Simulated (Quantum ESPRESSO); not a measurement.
## Single-point calculation, with input and output: GaN (part 2 of 2)

GaN (F-43m, 2 atoms in the cell); Kohn-Sham DFT of a periodic cell, BEEF-vdW, PseudoDojo 0.4.1 SR PBE standard, no spin polarisation (Quantum ESPRESSO 7.5); cutoff 1142.88 eV, 10×10×10 k-mesh, fermi-dirac of 0.05 eV. The structure derives from a Materials Project entry. The volume is scaled by 1.06.

### What the program printed, continued
```
          k = 0.0707 0.0707-0.0707 (  2118 PWs)   bands (ev):

    -5.8170  -4.4467  -4.4467  -4.3955  -4.2263  -4.2263   8.3760   9.3549
     9.3549  11.8672  19.1280  19.7632  19.7632  26.8532  26.8799

          k = 0.1414 0.1414-0.1414 (  2127 PWs)   bands (ev):

    -5.6541  -4.4228  -4.4228  -4.2247  -4.2247  -4.1542   6.6694   9.1207
     9.1207  12.9339  18.3605  20.0078  20.0078  25.8549  26.1084

          k = 0.2121 0.2121-0.2121 (  2121 PWs)   bands (ev):

    -5.5348  -4.4021  -4.4021  -4.2132  -4.2132  -3.6549   4.9460   8.8551
     8.8551  13.6054  17.9971  20.0125  20.0125  25.1464  26.5077

          k = 0.2828 0.2828-0.2828 (  2117 PWs)   bands (ev):

    -5.4910  -4.3937  -4.3937  -4.1952  -4.1952  -3.0290   3.5415   8.6559
     8.6559  13.8542  18.0163  19.8307  19.8307  24.9561  27.7435

          k =-0.3536-0.3536 0.3536 (  2120 PWs)   bands (ev):

    -5.4830  -4.3923  -4.3923  -4.1863  -4.1863  -2.7077   2.9547   8.5830
     8.5830  13.8979  18.0746  19.7342  19.7342  24.9860  28.6183

          k = 0.1414-0.0000 0.0000 (  2121 PWs)   bands (ev):

    -5.7925  -4.4371  -4.4371  -4.3884  -4.2313  -4.2199   8.3554   9.1690
     9.1690  12.1364  18.7989  19.9140  19.9140  24.8926  27.9670

          k = 0.2121 0.0707-0.0707 (  2122 PWs)   bands (ev):

    -5.6622  -4.4194  -4.4121  -4.2702  -4.2140  -4.1732   7.1038   8.8693
     8.9638  13.0485  18.1153  20.0351  20.2296  23.8387  27.8725

          k = 0.2828 0.1414-0.1414 (  2124 PWs)   bands (ev):

    -5.5393  -4.4014  -4.3882  -4.2490  -4.2033  -3.7606   5.5024   8.5849
     8.6604  13.8595  17.7244  19.7436  20.3727  24.1064  27.0817

          k = 0.3536 0.2121-0.2121 (  2127 PWs)   bands (ev):

    -5.4840  -4.3921  -4.3772  -4.2281  -4.1896  -3.1451   4.0287   8.3160
     8.4154  14.2976  17.6184  19.5530  20.2418  24.9351  27.0438

          k =-0.2828-0.4243 0.4243 (  2116 PWs)   bands (ev):

    -5.4705  -4.3902  -4.3760  -4.2056  -4.1857  -2.6730   3.1485   8.0524
     8.4094  14.4466  17.5766  19.6149  20.0584  25.5120  27.7666

          k =-0.2121-0.3536 0.3536 (  2125 PWs)   bands (ev):

    -5.4727  -4.3894  -4.3787  -4.1999  -4.1976  -2.7814   3.3431   7.9496
     8.5649  14.4494  17.6337  19.5692  20.0175  25.7429  27.4236

          k =-0.1414-0.2828 0.2828 (  2120 PWs)   bands (ev):

    -5.4966  -4.3913  -4.3876  -4.2229  -4.2066  -3.3519   4.4809   8.0482
     8.8343  14.2428  17.7833  19.4986  20.1229  25.7942  25.8122

          k =-0.0707-0.2121 0.2121 (  2120 PWs)   bands (ev):

    -5.5752  -4.4089  -4.4029  -4.2359  -4.2223  -3.9229   6.0156   8.3561
     9.1299  13.6342  18.0530  19.6982  20.1479  24.9805  25.7594

          k = 0.0000-0.1414 0.1414 (  2115 PWs)   bands (ev):

    -5.7132  -4.4346  -4.4251  -4.2853  -4.2339  -4.2098   7.4682   8.8577
     9.3369  12.6746  18.5862  19.8954  19.9232  25.4097  25.9243

          k = 0.2828-0.0000 0.0000 (  2117 PWs)   bands (ev):

    -5.5906  -4.3830  -4.3830  -4.2951  -4.2050  -4.0481   6.8416   8.4985
     8.4985  13.5645  17.2975  20.6802  20.6802  22.0954  29.8557

          k = 0.3536 0.0707-0.0707 (  2119 PWs)   bands (ev):

    -5.5063  -4.3651  -4.3524  -4.2947  -4.1949  -3.6853   5.7999   8.0968
     8.1621  14.1617  16.8434  20.1692  21.0338  22.3788  29.6460

          k = 0.4243 0.1414-0.1414 (  2128 PWs)   bands (ev):

    -5.4600  -4.3683  -4.3357  -4.2761  -4.1841  -3.1123   4.5692   7.5572
     7.9735  14.6978  16.8559  19.5419  21.0689  23.4185  29.4081

          k =-0.2121-0.4950 0.4950 (  2123 PWs)   bands (ev):

    -5.4453  -4.3766  -4.3330  -4.2483  -4.1837  -2.5745   3.6384   7.0417
     7.9862  15.1038  16.8762  19.5546  20.8842  24.2893  29.3795

          k =-0.1414-0.4243 0.4243 (  2127 PWs)   bands (ev):

    -5.4442  -4.3813  -4.3377  -4.2266  -4.2018  -2.4708   3.4975   6.7329
     8.1945  15.4432  16.8160  19.4682  20.6949  25.3090  27.7443

          k =-0.0707-0.3536 0.3536 (  2121 PWs)   bands (ev):

    -5.4554  -4.3828  -4.3508  -4.2278  -4.2190  -2.8922   4.2098   6.7722
     8.5358  15.3921  17.1134  18.9933  20.5848  25.9025  26.3624

          k = 0.0000-0.2828 0.2828 (  2133 PWs)   bands (ev):

    -5.4956  -4.3880  -4.3783  -4.2404  -4.2208  -3.4740   5.2063   7.3313
     8.8963  14.6678  17.6956  18.9547  20.4345  24.8565  26.4804

          k = 0.4243 0.0000-0.0000 (  2117 PWs)   bands (ev):

    -5.4658  -4.3321  -4.3122  -4.3122  -4.1866  -3.4050   5.4051   7.7649
     7.7649  14.0357  16.2904  20.7438  21.6644  21.6644  31.1868

          k = 0.4950 0.0707-0.0707 (  2119 PWs)   bands (ev):

    -5.4405  -4.3503  -4.2866  -4.2858  -4.1783  -2.9281   4.6474   7.2345
     7.5259  14.0850  16.3170  20.2480  21.9618  22.5025  31.0362

          k =-0.1414-0.5657 0.5657 (  2130 PWs)   bands (ev):

    -5.4291  -4.3595  -4.2801  -4.2729  -4.1795  -2.4286   4.0275   6.4258
     7.5125  14.4819  16.7136  20.0505  21.8699  22.9691  30.8080

          k =-0.0707-0.4950 0.4950 (  2139 PWs)   bands (ev):

    -5.4257  -4.3673  -4.2871  -4.2576  -4.1980  -2.2066   3.8541   5.7892
     7.7273  15.0727  16.9503  19.8985  21.5448  23.4748  28.8159

          k =-0.0000-0.4243 0.4243 (  2135 PWs)   bands (ev):

    -5.4320  -4.3754  -4.3104  -4.2380  -4.2205  -2.4233   4.0421   5.8274
     8.1097  15.7834  16.7251  19.2888  21.1067  24.9430  26.9633

          k = 0.5657-0.0000 0.0000 (  2128 PWs)   bands (ev):

    -5.4319  -4.3692  -4.2515  -4.2515  -4.1718  -2.6118   4.2042   7.2264
     7.2264  13.4283  16.0346  20.7623  22.5570  22.5570  30.7644

          k =-0.0707-0.6364 0.6364 (  2135 PWs)   bands (ev):

    -5.4269  -4.3738  -4.2461  -4.2404  -4.1717  -2.2794   3.8563   6.7108
     7.1597  13.5480  16.2109  20.8128  22.6463  22.7013  30.7819

          k = 0.0000-0.5657 0.5657 (  2139 PWs)   bands (ev):

    -5.4226  -4.3651  -4.2613  -4.2509  -4.1851  -2.1165   3.8786   5.9065
     7.3431  14.2194  16.7494  20.6464  22.2605  22.5241  30.6213

          k =-0.7071 0.0000 0.0000 (  2100 PWs)   bands (ev):

    -5.4284  -4.3841  -4.2275  -4.2275  -4.1661  -2.2121   3.6776   7.0309
     7.0309  13.0939  15.9436  21.0063  22.9390  22.9390  30.3993

          k = 0.2828 0.1414 0.0000 (  2120 PWs)   bands (ev):

    -5.5589  -4.3962  -4.3863  -4.2675  -4.2087  -3.9006   6.2041   8.1338
     8.8385  13.8656  17.5659  19.7964  20.5488  23.3602  27.6098

          k = 0.3536 0.2121-0.0707 (  2123 PWs)   bands (ev):

    -5.4845  -4.3823  -4.3645  -4.2589  -4.2004  -3.3854   4.9737   7.5507
     8.5595  14.6657  17.3045  19.2109  20.7163  23.9951  27.7647

          k =-0.2828-0.4243 0.5657 (  2126 PWs)   bands (ev):

    -5.4559  -4.3820  -4.3520  -4.2371  -4.1932  -2.7906   3.8222   7.2651
     8.2602  15.1352  17.0723  19.2309  20.6494  24.9554  27.9258

          k =-0.2121-0.3536 0.4950 (  2136 PWs)   bands (ev):

    -5.4504  -4.3837  -4.3489  -4.2223  -4.1932  -2.4984   3.3246   7.1882
     8.1313  15.2788  16.9205  19.4287  20.5964  25.4243  27.9357

          k = 0.4243 0.1414-0.0000 (  2126 PWs)   bands (ev):

    -5.4601  -4.3417  -4.3408  -4.2884  -4.1883  -3.2464   5.0627   7.3699
     7.9484  14.5769  16.5984  19.6836  21.4788  22.7460  29.8164

          k =-0.2121-0.4950 0.6364 (  2128 PWs)   bands (ev):

    -5.4370  -4.3555  -4.3231  -4.2643  -4.1869  -2.6928   4.2603   6.7473
     7.6444  15.0924  16.7388  19.3124  21.5008  23.5093  29.5766

          k =-0.1414-0.4243 0.5657 (  2137 PWs)   bands (ev):

    -5.4297  -4.3675  -4.3134  -4.2462  -4.1952  -2.3085   3.7576   6.2893
     7.5802  15.5928  16.7371  19.4010  21.3005  24.0759  28.5471

          k =-0.0707-0.3536 0.4950 (  2142 PWs)   bands (ev):

    -5.4315  -4.3717  -4.3183  -4.2387  -4.2085  -2.3915   3.8918   6.1386
     7.8153  16.1302  16.4479  19.1218  21.1984  24.6618  27.5563

          k = 0.0000-0.2828 0.4243 (  2121 PWs)   bands (ev):

    -5.4466  -4.3725  -4.3378  -4.2525  -4.2059  -2.8589   4.4392   6.5475
     8.2132  15.6600  16.8448  18.7842  21.0648  24.4726  27.7567

          k =-0.1414-0.5657 0.7071 (  2129 PWs)   bands (ev):

    -5.4287  -4.3580  -4.2880  -4.2480  -4.1778  -2.5018   4.1726   6.8414
     7.1277  14.1541  16.4343  20.2291  22.0329  22.9742  30.9860

          k =-0.0707-0.4950 0.6364 (  2133 PWs)   bands (ev):

    -5.4218  -4.3569  -4.2954  -4.2364  -4.1884  -2.1644   3.9574   6.1049
     7.0448  14.7129  16.8559  20.1780  21.4794  23.3818  29.9585

          k = 0.0000-0.4243 0.5657 (  2144 PWs)   bands (ev):

    -5.4208  -4.3611  -4.2998  -4.2369  -4.2065  -2.1248   4.0040   5.6249
     7.3374  15.4253  17.0142  19.6766  21.3351  23.7555  28.4035

          k =-0.7071 0.1414 0.0000 (  2134 PWs)   bands (ev):

    -5.4240  -4.3705  -4.2634  -4.2263  -4.1766  -2.1423   3.7949   6.7249
     6.7269  13.8588  16.4045  20.8922  21.8622  23.2380  30.9747

          k =-0.1414-0.4243 0.7071 (  2148 PWs)   bands (ev):

    -5.4230  -4.3502  -4.3233  -4.2352  -4.2011  -2.2761   4.0827   6.0964
     7.1187  15.6714  16.9079  19.1159  21.4074  23.9525  28.5808

          k =-0.0707-0.3536 0.6364 (  2142 PWs)   bands (ev):

    -5.4185  -4.3525  -4.3176  -4.2238  -4.2092  -2.0935   4.0169   5.8738
     6.8538  15.8873  17.0469  19.2729  21.0712  24.1239  28.2756

          k =-0.7071 0.2828 0.0000 (  2154 PWs)   bands (ev):

    -5.4167  -4.3452  -4.3183  -4.2201  -4.2010  -2.0308   4.0354   6.2118
     6.2989  15.4085  17.1797  19.9221  20.6707  23.9890  29.0114

     the Fermi energy is    10.2759 ev

!    total energy              =    -175.37135127 Ry
     estimated scf accuracy    <          3.0E-10 Ry
     smearing contrib. (-TS)   =      -0.00000000 Ry
     internal energy E=F+TS    =    -175.37135127 Ry

     The total energy is F=E-TS. E is the sum of the following terms:
     one-electron contribution =     -56.38971540 Ry
     hartree contribution      =      45.24565026 Ry
     xc contribution           =     -49.79726470 Ry
     ewald contribution        =    -114.43002143 Ry

     convergence has been achieved in  10 iterations

     Forces acting on atoms (cartesian axes, Ry/au):

     atom    1 type  1   force =    -0.00000000   -0.00000000   -0.00000000
     atom    2 type  2   force =     0.00000000    0.00000000   -0.00000000

     Total force =     0.000000     Total SCF correction =     0.000000

     Computing stress (Cartesian axis) and pressure

          total   stress  (Ry/bohr**3)                   (kbar)     P=      -36.75
  -0.00024981   0.00000000   0.00000000          -36.75        0.00        0.00
   0.00000000  -0.00024981  -0.00000000            0.00      -36.75       -0.00
   0.00000000  -0.00000000  -0.00024981            0.00       -0.00      -36.75

=------------------------------------------------------------------------------=
   JOB DONE.
=------------------------------------------------------------------------------=
```

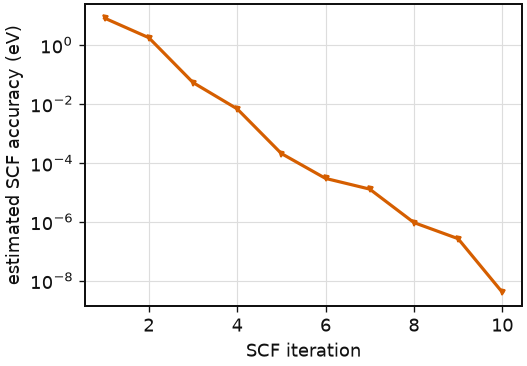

Fig. 1: Convergence of the self-consistent field: estimated SCF accuracy against the iteration. The field takes 10 iterations in all.

This output came from the following input.

### Input
```
&CONTROL
  calculation = 'scf'
  prefix = 'pwscf'
  outdir = './tmp'
  pseudo_dir = './pseudo'
  tprnfor = .true.
  tstress = .true.
  disk_io = 'nowf'
/
&SYSTEM
  ibrav = 0
  nat = 2
  ntyp = 2
  ecutwfc = 84
  nbnd = 15
  input_dft = 'beef-vdw'
  occupations = 'smearing'
  smearing = 'fd'
  degauss = 0.00367493
/
&ELECTRONS
  conv_thr = 4d-10
  electron_maxstep = 120
  mixing_beta = 0.5
/
ATOMIC_SPECIES
Ga    69.7230 Ga.upf
N     14.0070 N.upf
CELL_PARAMETERS angstrom
   0.0000000000    2.2976981147    2.2976981147
   2.2976981147    0.0000000000    2.2976981147
   2.2976981147    2.2976981147    0.0000000000
ATOMIC_POSITIONS crystal
Ga     0.0000000000    0.0000000000    0.0000000000
N      0.2500000000    0.2500000000    0.2500000000
K_POINTS automatic
10 10 10 0 0 0
```

Launched with:
```bash
OMP_NUM_THREADS=1 pw.x -in pw.in > pw.out
```

### Summary

| quantity | value |
| --- | --- |
| outcome | converged |
| space group (tolerance 0.01 Å) | F-43m (216) |
| electrons treated | 18 |
| free energy | −2386.0488 eV |
| Fermi energy | 10.276 eV |
| gap on the k-point mesh | 1.55 eV |
| pressure | −3.67 GPa |
| largest force (length of the vector) | under 0.001 eV/Å |
| hardware | 1 thread of Arm Neoverse V1, 24 GiB of memory available, shared host |
| wall time | 82 s |
| peak memory | 0.09 GiB |

### Notes

The record of the run, not the program, notes: potentials made for another functional. Notes on the run: negative rho. Points of doubt noted for this run: potentials made for another functional.
